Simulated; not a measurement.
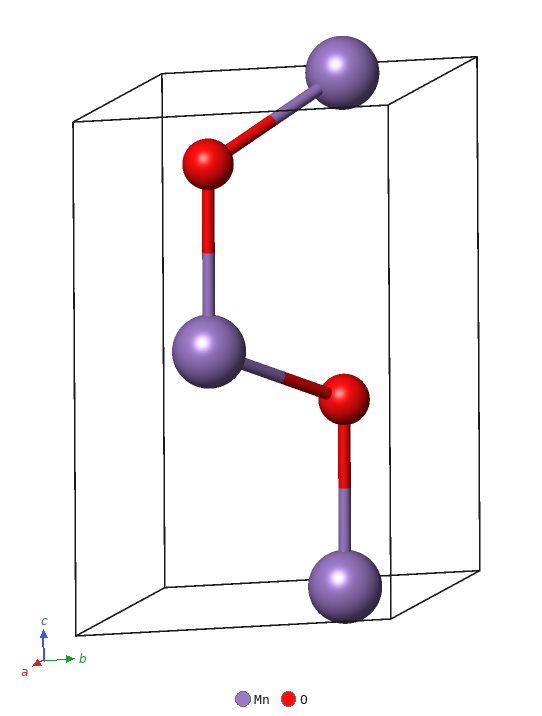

Crystal structure, ball-and-stick style, seen slightly off an axis. The unit cell is outlined; an atom on or near a face, edge or corner is repeated at each equivalent position.

Unit-cell dimensions: a = 3.372 Å, b = 3.343 Å, c = 5.386 Å, α = 89.57°, β = 88.85°, γ = 119.13°.

The bonds drawn are Mn–O up to 2.47 Å (cut-off distances).

Question: Formula?

Answer: MnO. The cell holds 2 Mn, 2 O, counting shared atoms by their share.

Question: Describe the bonded network.

Answer: The bonds build a three-dimensional framework.

Question: What is the undistorted parent?

Answer: It is a distorted form of a primitive hexagonal structure, space group P6_3mc (No. 186) within 0.25 Å: wurtzite.

It derives from a structure as deposited in the Crystallography Open Database. The cell was then strained or its atoms displaced on purpose. It went into a calculation with the program.

At this level of theory the run's own cell isn't at rest (stretched, at -6 GPa), so its distances can differ from those at equilibrium, the more so the softer the solid.

Time and hardware: the run behind this (4 atoms in its input) took 8.8 min of wall time on one thread of Arm Neoverse V2, with a peak memory of 2.8 GiB. Command: `dft run input.yaml --threads 1 --pin off --max-ram 6144MiB --backend cpu --events-out ev --progress --plain --runs-dir out`. The host was shared, and the program was a development build.
